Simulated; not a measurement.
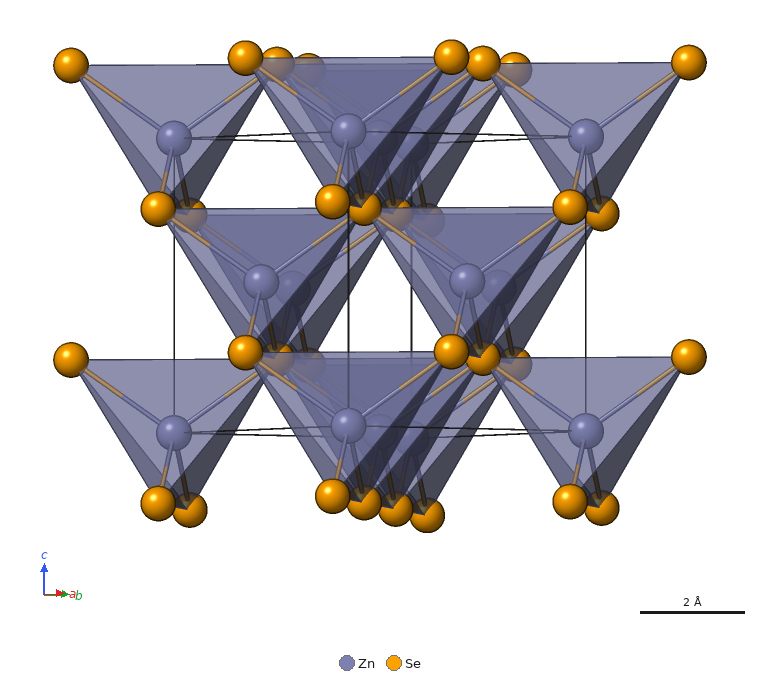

Figure 1. The structure (polyhedral view of the cell 4 times as large as that of the calculation, set on its symmetry axes, seen at an oblique angle; polyhedra are completed across the faces of the cell). An atom can appear more than once, as a periodic image.

**Single-point calculation of ZnSe**

System: ZnSe (F-43m, 2 atoms in the cell).
Method: DFT, PBE, plane waves, PAW, no spin polarisation.

The structure derives from an entry of the Crystallography Open Database.

### What the program printed
```
Warning: output.forces, output.stress, relax.cell or npt_langevin: where a Kohn–Sham band that disperses or a degenerate level is filled in part under the method tetrahedron, the forces or the stress that this run publishes need not agree with its energy (scf.occupations.method in the input reference, under Limitations); prefer a smearing scheme for the forces or the stress
Warning: crystal.symmetry: narrowed to the stabiliser of the k-point mesh — unitary ops 24 → 6; excluded 18 operations that carry a point of the 8×8×8 mesh (shift [0.5, 0.5, 0.5]) off the mesh (the run samples exactly the mesh kpoints.mp_grid names, as under crystal.symmetry.detect: false, and its converged state has the mesh's symmetry, not the crystal's; ε∞, the Born charges and the force constants of a linear response (`dielectric:` by the response, `phonons.method: dfpt`) are averaged over those of the crystal's operations that the state keeps within a tolerance, where `mesh_tensors`, `unaveraged_element` or `gamma_mean_max_change_ev_ang2` stands beside them; a row that `dielectric.field_direction` solves alone is averaged likewise, with nothing beside; a Γ-centred mesh of equal divisions is mapped onto itself by every operation and keeps the whole group, as does a half-shifted one under kpoints.further_shifts: images)
Engine: dft, aarch64-unknown-linux-gnu
Pseudopotentials: kind: paw
Pseudopotential: Zn, paw, valence charge 12, recommended cutoff 420 eV (normal), Zn.paw
Pseudopotential: Se, paw, valence charge 16, recommended cutoff 420 eV (normal), Se.paw
Functional definition: PBE
  parameter kappa = 0.804
  parameter beta = 0.06672455060314922
  exchange = pbe_x(kappa = kappa, mu = beta*pi^2/3)
  correlation = pbe_c(beta = beta)
Crystal: 2 atoms, lattice volume = 45.513 Å³
Basis set: ecut = 420 eV, 893 PW (Γ), exchange–correlation on 54×54×54 points (8 copies of the dense FFT grid, shifted against one another)
Bands: 18, of which v1, the nominal top of the filled ones, is band 14 counted from 1 (13 counted from 0)
Symmetry: 6 space group operations
k-points: 60 of 512 (time reversal used)
Non-local potential: Zn, projectors of the file, l = 0: 2, l = 1: 2, l = 2: 3, l = 3: 1
Non-local potential: Se, projectors of the file, l = 0: 2, l = 1: 2, l = 2: 3, l = 3: 1
PAW form: soft (Blöchl's): semilocal exchange-correlation on the pseudo side does not see the compensation charge
PAW one-centre angular grid: Zn, 590 points (default); XC on 64 Gauss nodes
PAW one-centre angular grid: Se, 590 points (default); XC on 64 Gauss nodes
Initial density: superposition of atomic densities (neutral atoms: chi_scale 0, normalization atom), corrected by the library's trained network
Initial wavefunctions: pseudopotential atomic-orbital guess
Functional: x = pbe(κ = 0.804, μ = 0.2195149727645171), c = pbe(β = 0.06672455060314922)
SCF iter   1: F=—  HF=-8789.527172 eV  |F-HF|=—  |Δ(HF+E_count)|=         —  Δρ=8.29e-4  dr2=4.60e-4  ethr=1.77e-3  ⟨swp⟩=6.0  Hψ=5605  notcnv=0
preconditioner: auto → none  [insulator: Δε(μ)=1.727 eV  Ē_g=11.915 eV  n_scr=14 (ndim 8)  ℏωp=23.4 eV  f_vac=0.121  ε∞_Penn≈4.8]
SCF iter   2: F=—  HF=-8789.527017 eV  |F-HF|=—  |Δ(HF+E_count)|=   1.55e-4  Δρ=3.75e-4  dr2=3.47e-5  ethr=1.64e-6  ⟨swp⟩=2.2  Hψ=2626  notcnv=0
SCF iter   3: F=—  HF=-8789.527037 eV  |F-HF|=—  |Δ(HF+E_count)|=   1.96e-5  Δρ=1.74e-4  dr2=7.57e-6  ethr=1.24e-7  ⟨swp⟩=2.0  Hψ=1945  notcnv=0
SCF iter   4: F=—  HF=-8789.527037 eV  |F-HF|=—  |Δ(HF+E_count)|=   2.02e-7  Δρ=8.03e-5  dr2=1.17e-6  ethr=2.70e-8  ⟨swp⟩=2.1  Hψ=1804  notcnv=0
SCF iter   5: F=—  HF=-8789.527041 eV  |F-HF|=—  |Δ(HF+E_count)|=   3.64e-6  Δρ=1.59e-5  dr2=1.68e-7  ethr=4.18e-9  ⟨swp⟩=3.0  Hψ=2314  notcnv=0
SCF iter   6: F=-8789.527041 eV  HF=-8789.527041 eV  |F-HF|=9.73e-9  |Δ(HF+E_count)|=   1.74e-8  Δρ=4.36e-6  dr2=6.82e-9  ethr=3.57e-10  ⟨swp⟩=4.9  Hψ=4050  notcnv=0
SCF 1 converged in 6 iterations: F = -8789.527041 eV  dr2 = 6.82e-9
  greatest PAW one-centre occupation: 1.000 electrons in one spin orbital (limit 2), on the Se atom at site 1 (counted from 0), in its partial waves of l = 2
```

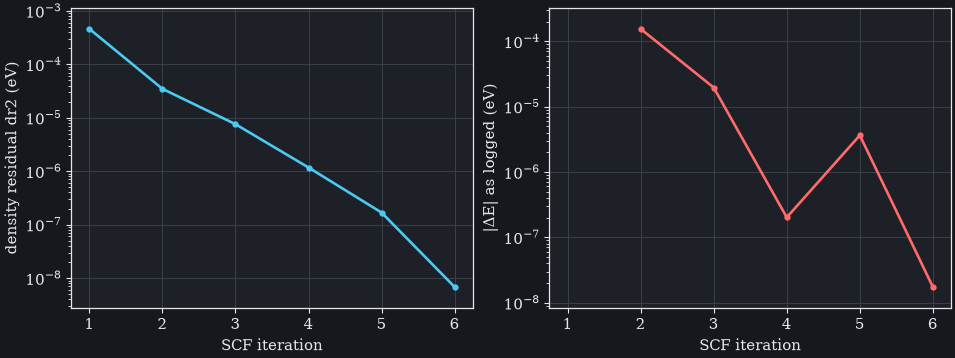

Figure 2. Convergence of the self-consistent field: density residual dr2 and size of the energy change against the SCF iteration. The residual falls at every step.

```
SCF converged after 6 iterations
Stability not checked: this state was not tested for a lower state beside it, because cold or Methfessel-Paxton smearing, or corrected tetrahedra, fill the levels in a way that the test cannot read (fill_not_monotonic; see scf.lower_state_search)
Free energy (F): -8789.527041 eV
Harris-Foulkes:  -8789.527041 eV  (|F-HF|=9.73e-9)
Internal energy: -8789.527041 eV  (E = F + TS)
E sigma→0 (E₀):  -8789.527041 eV
Fermi energy:    6.737179 eV
--- Per-component energies (eV) ---
  E_band       = -381.457047
  E_kinetic    = 250.137890
  E_local      = -4390.888811  (includes V_loc(G=0)·N_el)
  E_nonlocal   = 18.345614
  E_hartree    = 2034.661017
  E_xc         = -241.518270
  E_vxc        = -150.311143  (∫ρ·V_xc dr)
  E_paw        = -3739.320305  (= ΣΔE_a)
  E_vpaw       = -178.062028  (= ΣTr[D̂ρ^β])
  E_aug_tail   = -0.000889  (compensation charges beyond the density's cutoff)
  E_ewald      = -2720.943288
  E_smearing   = -0.000000  (= −TS)
  E_closure    = -0.000000  (closes the sum)
  Σ components = -8789.527041   (vs F -8789.527041, Δ=0.00e0)
--- Forces (eV/Å), atoms counted from 1 ---
  atom   1  Zn    -0.00004298    -0.00004298    -0.00004298
  atom   2  Se     0.00004277     0.00004277     0.00004277
  max |Σ_I F_I| component: 2.09e-7 eV/Å
--- Stress (GPa, compression-positive) ---
        2.104186      -0.005342      -0.005342
       -0.005342       2.104186      -0.005342
       -0.005342      -0.005342       2.104186
  P = ⅓ Tr σ = 2.1042 GPa (21.042 kbar)
--- Band table (eV; the first three rows and the last of 60) ---
  k-point 0: bands = ["-40.0735", "-40.0732", "-40.0732", "-40.0688", "-40.0688", "-6.4589", "0.2410", "0.2441", "0.2441", "0.6108", "0.6108", "6.2996", "6.7372", "6.7372", "8.4703", "12.5417", "12.6594", "12.6594"]
  k-point 1: bands = ["-40.0734", "-40.0731", "-40.0731", "-40.0688", "-40.0688", "-6.3279", "0.2492", "0.2615", "0.2706", "0.6047", "0.6142", "5.0825", "6.3114", "6.6453", "9.3922", "12.3964", "12.8530", "13.2248"]
  k-point 2: bands = ["-40.0734", "-40.0731", "-40.0731", "-40.0688", "-40.0688", "-6.0532", "0.2971", "0.3000", "0.3274", "0.6048", "0.6207", "3.4623", "5.9161", "6.3300", "9.7493", "13.1052", "13.2018", "13.6718"]
  k-point 59: bands = ["-40.0734", "-40.0730", "-40.0730", "-40.0688", "-40.0688", "-5.6504", "0.3323", "0.3489", "0.6033", "0.6249", "0.7772", "1.7057", "5.1339", "5.7574", "10.1112", "12.7232", "13.6124", "15.4052"]
```

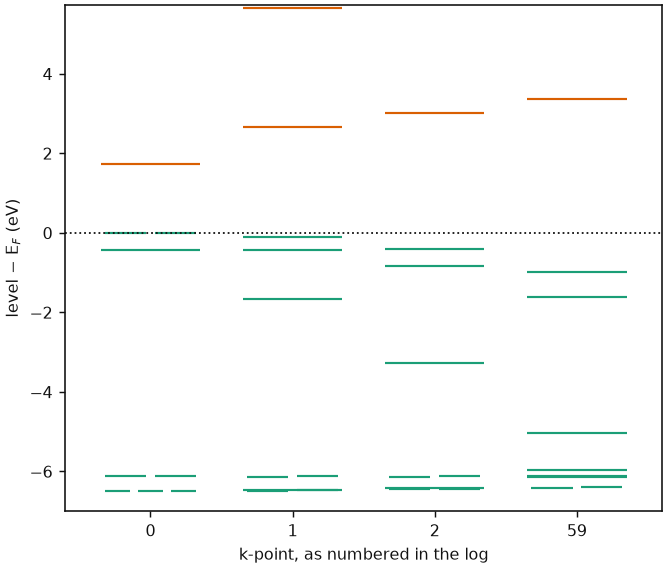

Figure 3. Kohn–Sham levels near the Fermi level (dotted) at the few k-points that the log prints; levels within 0.02 eV of each other stand side by side. Among these points the highest filled and lowest empty levels are 1.73 eV apart, which is the gap on the mesh.

This output came from the following input.

### Input file
```yaml
crystal:
  lattice:
    - [0.0, 2.8337995388, 2.8337995388]
    - [2.8337995388, 0.0, 2.8337995388]
    - [2.8337995388, 2.8337995388, 0.0]
  atoms:
    - { symbol: Zn, position: [0.0, 0.0, 0.0] }
    - { symbol: Se, position: [0.75, 0.75, 0.75] }
basis:
  ecutwfc: 420
  ecutrho_ratio: 4
kpoints:
  mp_grid: { grid: [8, 8, 8], shift: [0.5, 0.5, 0.5] }
hamiltonian:
  xc: pbe
scf:
  occupations: { method: tetrahedron }
output:
  forces: true
  stress: true
```

Launch command:
```bash
dft run input.yaml --threads 4 --pin off --max-ram 8192MiB --backend cpu --events-out ev --progress --plain --runs-dir out
```

### Key numbers

| quantity | value |
| --- | --- |
| outcome | converged |
| space group (tolerance 0.01 Å) | F-43m (216) |
| electrons treated | 28 |
| free energy | −8789.5270 eV |
| Fermi energy | 6.737 eV |
| gap on the k-point mesh | 1.73 eV |
| pressure | 2.10 GPa |
| largest force (length of the vector) | under 0.001 eV/Å |
| hardware | 4 threads of Arm Neoverse V2, 24 GiB of memory available, shared host |
| wall time | 1.1 s (CPU time 4 s) |
| peak memory | 0.37 GiB |

Settings noted for this run: scf.occupations.width = null, scf.occupations.method = "tetrahedron", kpoints.mp_grid.shift = [0.5, 0.5, 0.5]. Warnings of the run: the k-point mesh lowers the symmetry that the run can use.
